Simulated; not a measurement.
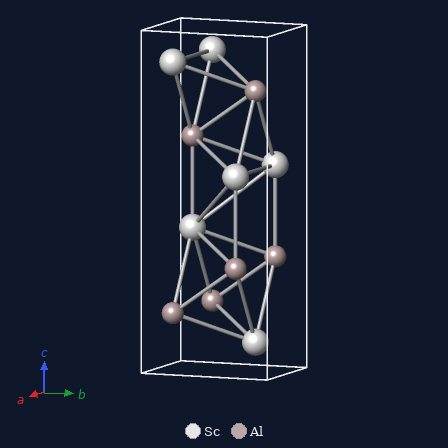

System: ScAl, space group Cmcm (No. 63). The picture shows the cell.

The given structure:
```xyz
8
Lattice="-3.2907 0.0000 0.0000 0.0000 0.0000 -4.3368 0.0000 -11.0173 0.0000" Properties=species:S:1:pos:R:3 pbc="T T T"
Sc    0.0000   -6.4700   -3.2526
Sc   -1.6454   -0.9614   -3.2526
Sc    0.0000  -10.0559   -1.0842
Sc   -1.6454   -4.5473   -1.0842
Al    0.0000   -3.5212   -3.2526
Al   -1.6454   -9.0298   -3.2526
Al    0.0000   -1.9875   -1.0842
Al   -1.6454   -7.4961   -1.0842
```

Method: rigid opening of a crystal across a plane by lengthening cell vector c along the normal, one cut a cell, unrelaxed, by plane-wave density functional theory with PAW datasets, free energies less that of the undisturbed cell; scalar-relativistic. Level: PBEsol, no spin polarisation.

| setting | value |
| --- | --- |
| wave cutoff | 420 eV |
| k mesh | 14×11×5 |
| occupations | Gaussian |
| smearing width | 0.15 eV |
| k shift | (0, 0, 0) (mesh steps) |
| start | relaxed |
| height of the cut | 0 (fraction of cell vector c) |

Describe the result: the separation energy and traction against opening. The opening takes the values −0.30, −0.15, 0.00, 0.25, 0.50, 0.75, 1.00, 1.50, 2.00, 3.00, 4.50, 6.00 Å.

The energy levels off at about 2630 mJ/m², the work of separating the two rigid halves, or 1310 mJ/m² for each new face on average. The energy rises on both sides of the starting structure, which is therefore the lowest of these points. The separation energy is 355.0 mJ/m² at opening −0.30 Å and 2629.9 mJ/m² at 6.00 Å; the lowest computed point is at opening 0.00 Å (0.0 mJ/m²), and no other minimum shows. The traction goes from −27.40 GPa at opening −0.30 Å to 0.05 GPa at 6.00 Å, not monotonically, with a high of 12.86 GPa at 0.75 Å.

```json
{"opening (Å)": "-0.30", "separation energy (mJ/m²)": "355.0", "traction (GPa)": "-27.40"}
{"opening (Å)": "-0.15", "separation energy (mJ/m²)": "76.2", "traction (GPa)": "-10.89"}
{"opening (Å)": "0.00", "separation energy (mJ/m²)": "0.0", "traction (GPa)": "-0.06"}
{"opening (Å)": "0.25", "separation energy (mJ/m²)": "135.6", "traction (GPa)": "9.49"}
{"opening (Å)": "0.50", "separation energy (mJ/m²)": "421.4", "traction (GPa)": "12.64"}
{"opening (Å)": "0.75", "separation energy (mJ/m²)": "743.7", "traction (GPa)": "12.86"}
{"opening (Å)": "1.00", "separation energy (mJ/m²)": "1055.5", "traction (GPa)": "11.98"}
{"opening (Å)": "1.50", "separation energy (mJ/m²)": "1585.6", "traction (GPa)": "9.08"}
{"opening (Å)": "2.00", "separation energy (mJ/m²)": "1963.1", "traction (GPa)": "6.13"}
{"opening (Å)": "3.00", "separation energy (mJ/m²)": "2380.1", "traction (GPa)": "2.66"}
{"opening (Å)": "4.50", "separation energy (mJ/m²)": "2594.3", "traction (GPa)": "0.59"}
{"opening (Å)": "6.00", "separation energy (mJ/m²)": "2629.9", "traction (GPa)": "0.05"}
```

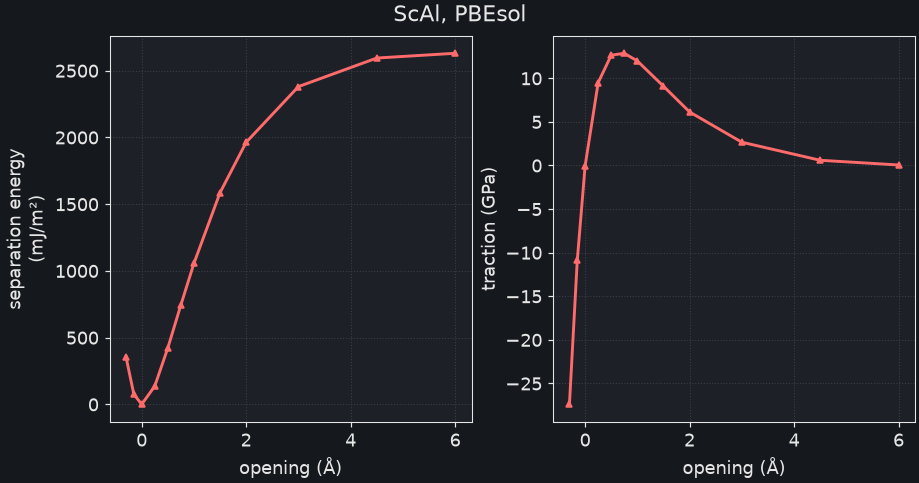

Time and hardware: 12 of the runs behind this (PBEsol single point; inputs of 8 atoms) took 11 to 32 s of wall time each (median 14 s), on 2 threads of Intel Xeon 6975P-C (Granite Rapids). Launch command: `dft run input.yaml --threads 2 --pin off --max-ram 5120MiB --backend cpu --events-out ev --progress --plain --runs-dir out`. The hosts were shared with other jobs. The program was a development build.
